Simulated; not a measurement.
Band-structure calculation, with input and output: BaLa$_{2}$ZnO$_{5}$ (part 1 of 2)

The run: band-structure calculation of BaLa$_{2}$ZnO$_{5}$ (I4/mcm, 18 atoms in the cell). Method and program: DFT PBEsol, scalar-relativistic, plane waves, PAW, no spin polarisation.

The structure derives from an entry of the Crystallography Open Database.

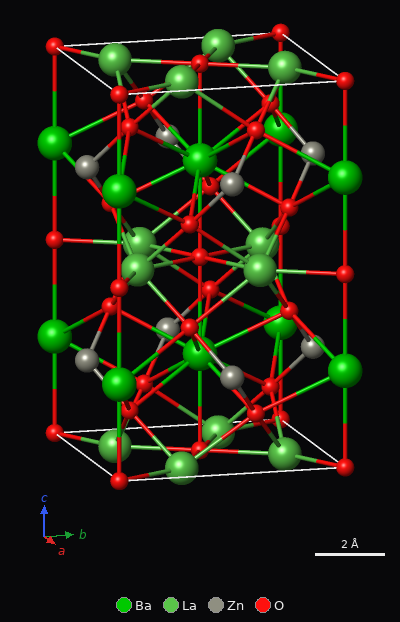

**Figure 1.** The structure (ball-and-stick view of the cell 2 times as large as that of the calculation, set on its symmetry axes, seen slightly off an axis).

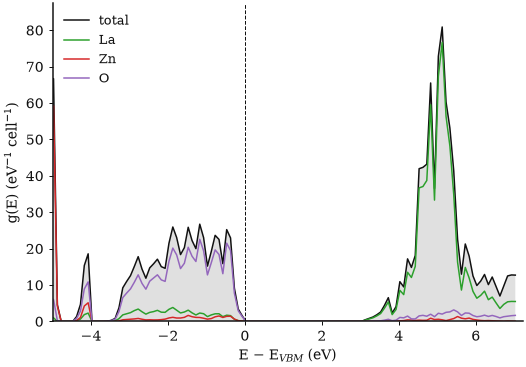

**Figure 2.** Density of states (projected on Löwdin-orthogonalised atomic shells), with energies from the valence-band top. There is a gap of 3.05 eV on the k-point mesh.

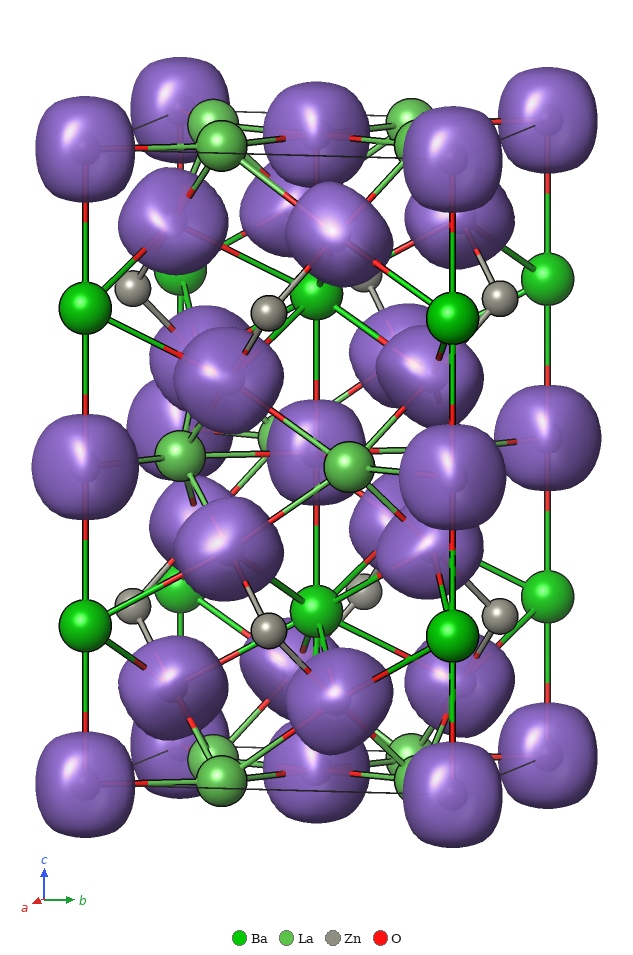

**Figure 3.** Isosurface of the electron localisation function at 0.6 (purple), seen slightly off an axis. Only the valence region is drawn (cores and ρ < 0.01 e/Å³ removed). Sticks mark near contacts. The outline is the cell set on symmetry axes. Along the contacts the grid gives the following. Zn–O (1.95 Å): the ELF is about 0.25 at the midpoint. La–O (2.32 Å): the ELF is about 0.30 at the midpoint. In a PAW calculation such maps are meaningful between the atoms, not at the nuclei.

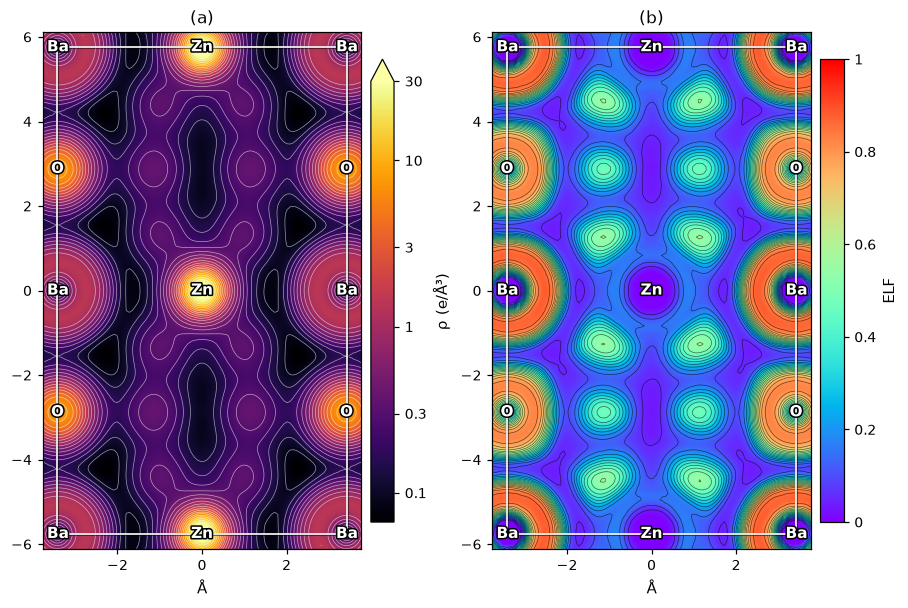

**Figure 4.** (a) valence pseudo-density; (b) ELF on the (010) plane of the conventional cell. The section cuts through Ba, Zn and O sites. Ba–O (2.88 Å): the density is about 0.18 e/Å³ at the midpoint; the ELF is about 0.10 at the midpoint (a closed-shell, largely ionic contact). Away from the nuclei the density in this plane falls to 0.07 e/Å³ at its lowest. The strong features right at Ba lie inside the PAW spheres (semicore, d or f shells) and say nothing about bonding.

The input and output of the run follow.

**The input**
```yaml
crystal:
  lattice:
    - [-3.4186888057, 3.4186888057, 5.7570210582]
    - [3.4186888057, -3.4186888057, 5.7570210582]
    - [3.4186888057, 3.4186888057, -5.7570210582]
  atoms:
    - { symbol: Ba, position: [0.25, 0.25, 0.0] }
    - { symbol: Ba, position: [0.75, 0.75, 0.0] }
    - { symbol: La, position: [0.6738215717, 0.1738215717, 0.8476431435] }
    - { symbol: La, position: [0.1738215717, 0.3261784283, 0.5] }
    - { symbol: La, position: [0.3261784283, 0.8261784283, 0.1523568565] }
    - { symbol: La, position: [0.8261784283, 0.6738215717, 0.5] }
    - { symbol: Zn, position: [0.75, 0.25, 0.5] }
    - { symbol: Zn, position: [0.25, 0.75, 0.5] }
    - { symbol: O, position: [0.9872760487, 0.4872760487, 0.207327699] }
    - { symbol: O, position: [0.4872760487, 0.2799483498, 0.5] }
    - { symbol: O, position: [0.2799483498, 0.7799483498, 0.792672301] }
    - { symbol: O, position: [0.7799483498, 0.9872760487, 0.5] }
    - { symbol: O, position: [0.5127239513, 0.7200516502, 0.5] }
    - { symbol: O, position: [0.0127239513, 0.5127239513, 0.792672301] }
    - { symbol: O, position: [0.2200516502, 0.0127239513, 0.5] }
    - { symbol: O, position: [0.7200516502, 0.2200516502, 0.207327699] }
    - { symbol: O, position: [0.0, 0.0, 0.0] }
    - { symbol: O, position: [0.5, 0.5, 0.0] }
basis:
  ecutwfc: 420
kpoints:
  mp_grid: { grid: [6, 6, 6] }
  band_path:
    path:
      - [[0.0, 0.0, 0.0], [0.0, 0.0, 0.5], [0.25, 0.25, 0.25], [0.0, 0.5, 0.0], [0.0, 0.0, 0.0], [0.5, 0.5, -0.5], [0.33815836, 0.66184164, -0.33815836]]
      - [[-0.33815836, 0.33815836, 0.33815836], [0.0, 0.0, 0.0]]
      - [[0.0, 0.0, 0.5], [-0.17631672, 0.17631672, 0.5]]
      - [[0.5, 0.5, -0.17631672], [0.5, 0.5, -0.5]]
    npoints: 10
hamiltonian:
  xc: pbesol
scf:
  occupations: { method: gaussian, width: 0.02 }
  n_extra_bands: 45
output:
  forces: true
  stress: true
  eigenvalues: true
  populations: true
  dos: { projected: true, de: 0.02, nscf_kmesh: { grid: [9, 9, 9] } }
  bader: false
  write_density: true
  write_potential: true
  elf: true
  volumetric_format: npy
```

Run as:
```bash
dft run input.yaml --threads 4 --pin off --max-ram 10240MiB --backend cpu --events-out ev --progress --plain --runs-dir out
```

**What the program printed**
```
La: projections on atomic orbitals take those of the free atom [Kr 4d10] 4f0 5s2 5p6 5d1 6s2, of charge +0.00 (hamiltonian.pseudopotentials.projection_atoms); the dataset's partial waves leave at most 1.9e-5 of an orbital's norm unspanned inside its sphere
scf.n_extra_bands = 45 over 74 filled bands (N_el = 148.0): the run solves 119 bands
Engine: dft, x86_64-unknown-linux-gnu
Pseudopotentials: kind: paw
Pseudopotential: Ba, paw, valence charge 10, recommended cutoff 420 eV (normal), Ba.paw
Pseudopotential: La, paw, valence charge 11, recommended cutoff 420 eV (normal), La.paw
Pseudopotential: Zn, paw, valence charge 12, recommended cutoff 420 eV (normal), Zn.paw
Pseudopotential: O, paw, valence charge 6, recommended cutoff 420 eV (normal), O.paw
Functional definition: PBEsol
  exchange = pbesol_x
  correlation = pbesol_c
Crystal: 18 atoms, lattice volume = 269.139 Å³
Basis set: ecut = 420 eV, 5295 PW (Γ), exchange–correlation on 108×108×108 points (8 copies of the dense FFT grid, shifted against one another)
Bands: 119, of which v1, the nominal top of the filled ones, is band 74 counted from 1 (73 counted from 0)
Symmetry: 16 space group operations
Space group: I4/mcm (ITA 140), of the structure as read, at distance tolerance 6.5e-5 Å
k-points: 30 of 216
Non-local potential: Ba, projectors of the file, l = 0: 3, l = 1: 2, l = 2: 2, l = 3: 2
Non-local potential: La, projectors of the file, l = 0: 3, l = 1: 2, l = 2: 2, l = 3: 3
Non-local potential: Zn, projectors of the file, l = 0: 2, l = 1: 2, l = 2: 3, l = 3: 1
Non-local potential: O, projectors of the file, l = 0: 2, l = 1: 2, l = 2: 1
PAW form: soft (Blöchl's): semilocal exchange-correlation on the pseudo side does not see the compensation charge
PAW frozen core: Ba, regenerated for the run's functional, and the local potential with it (the file was generated under x = pbe(κ = 0.804, μ = 0.2195149727645171), c = pbe(β = 0.06672455060314922))
PAW frozen core: La, regenerated for the run's functional, and the local potential with it (the file was generated under x = pbe(κ = 0.804, μ = 0.2195149727645171), c = pbe(β = 0.06672455060314922))
PAW frozen core: Zn, regenerated for the run's functional, and the local potential with it (the file was generated under x = pbe(κ = 0.804, μ = 0.2195149727645171), c = pbe(β = 0.06672455060314922))
PAW frozen core: O, regenerated for the run's functional, and the local potential with it (the file was generated under x = pbe(κ = 0.804, μ = 0.2195149727645171), c = pbe(β = 0.06672455060314922))
PAW one-centre angular grid: Ba, 194 points (default); XC on 64 Gauss nodes
PAW one-centre angular grid: La, 590 points (default); XC on 64 Gauss nodes
PAW one-centre angular grid: Zn, 590 points (default); XC on 64 Gauss nodes
PAW one-centre angular grid: O, 110 points (default); XC on 64 Gauss nodes
Initial density: superposition of atomic densities (neutral atoms: chi_scale 0, normalization atom), corrected by the library's trained network
Initial wavefunctions: pseudopotential atomic-orbital guess
Functional: x = pbesol(κ = 0.804, μ = 0.12345679012345678), c = pbesol(β = 0.046)
SCF iter   1: F=—  HF=-48566.812782 eV  |F-HF|=—  |Δ(HF+E_count)|=         —  Δρ=1.40e-2  dr2=4.43e-1  ethr=1.77e-3  ⟨swp⟩=5.7  Hψ=15868  notcnv=0  defer=206
preconditioner: auto → Resta (q_TF=auto, 2.469 Å⁻¹)  ε∞=5.2  [insulator: Δε(μ)=2.902 eV  Ē_g=13.069 eV  σ=0.020 eV  W_gap=1.00  n_scr=60 (ndim 8)  ℏωp=26.8 eV  f_vac=0.000  D(μ)=0.00/eV (n_scr^D=0)  ε∞_Penn≈5.2]
SCF iter   2: F=—  HF=-48566.718129 eV  |F-HF|=—  |Δ(HF+E_count)|=   9.47e-2  Δρ=4.11e-3  dr2=3.65e-2  ethr=2.99e-4  ⟨swp⟩=2.1  Hψ=5225  notcnv=0  defer=1208
SCF iter   3: F=—  HF=-48566.710663 eV  |F-HF|=—  |Δ(HF+E_count)|=   7.47e-3  Δρ=1.28e-3  dr2=4.44e-3  ethr=2.47e-5  ⟨swp⟩=2.5  Hψ=4714  notcnv=0  defer=1208
SCF iter   4: F=—  HF=-48566.710532 eV  |F-HF|=—  |Δ(HF+E_count)|=   1.31e-4  Δρ=3.89e-4  dr2=3.79e-4  ethr=3.00e-6  ⟨swp⟩=2.1  Hψ=4372  notcnv=0  defer=1208
SCF iter   5: F=—  HF=-48566.710494 eV  |F-HF|=—  |Δ(HF+E_count)|=   3.84e-5  Δρ=2.22e-4  dr2=8.66e-5  ethr=2.56e-7  ⟨swp⟩=2.0  Hψ=4202  notcnv=0  defer=1208
SCF iter   6: F=—  HF=-48566.710299 eV  |F-HF|=—  |Δ(HF+E_count)|=   1.95e-4  Δρ=6.52e-5  dr2=9.28e-6  ethr=5.85e-8  ⟨swp⟩=2.0  Hψ=4770  notcnv=0  defer=1208
SCF iter   7: F=—  HF=-48566.710300 eV  |F-HF|=—  |Δ(HF+E_count)|=   1.74e-6  Δρ=4.06e-5  dr2=2.87e-6  ethr=6.27e-9  ⟨swp⟩=2.0  Hψ=4314  notcnv=0  defer=1208
SCF iter   8: F=-48566.710299 eV  HF=-48566.710299 eV  |F-HF|=6.45e-9  |Δ(HF+E_count)|=   9.74e-7  Δρ=5.83e-6  dr2=6.92e-8  ethr=6.76e-11  ⟨swp⟩=15.7  Hψ=30271  notcnv=0
SCF 1 converged in 8 iterations: F = -48566.710299 eV  dr2 = 6.92e-8
  greatest PAW one-centre occupation: 0.985 electrons in one spin orbital (limit 2), on the Zn atom at site 7 (counted from 0), in its partial waves of l = 2
NSCF: frozen V_eff on 94 k-points
NSCF: frozen V_eff on 75 k-points
SCF converged after 8 iterations
Free energy (F): -48566.710299 eV
Harris-Foulkes:  -48566.710299 eV  (|F-HF|=6.45e-9)
Internal energy: -48566.710299 eV  (E = F + TS)
E sigma→0 (E₀):  -48566.710299 eV
Fermi energy:    11.875416 eV
--- Per-component energies (eV) ---
  E_band       = 201.038519
  E_kinetic    = 3125.790071
  E_local      = -8204.601615  (includes V_loc(G=0)·N_el)
  E_nonlocal   = 2228.189804
  E_hartree    = 3228.489225
  E_xc         = -1898.790615
  E_vxc        = -1915.816977  (∫ρ·V_xc dr)
  E_paw        = -36705.207187  (= ΣΔE_a)
  E_vpaw       = -1489.522843  (= ΣTr[D̂ρ^β])
  E_aug_tail   = 0.023367  (compensation charges beyond the density's cutoff)
  E_ewald      = -10343.531843
  E_core_change = 2.928493  (= ΣΔE_core)
  E_smearing   = -0.000000  (= −TS)
  E_closure    = 0.000000  (closes the sum)
  Σ components = -48566.710299   (vs F -48566.710299, Δ=0.00e0)
```

Run time: the PBEsol single point behind this (18 atoms in its input) took 3.6 min of wall time on 4 threads of Intel Xeon at 2.5 GHz (Skylake/Cascade Lake), with a peak memory of 2.3 GiB. The host was shared, so the time is rough. The program was a development build.
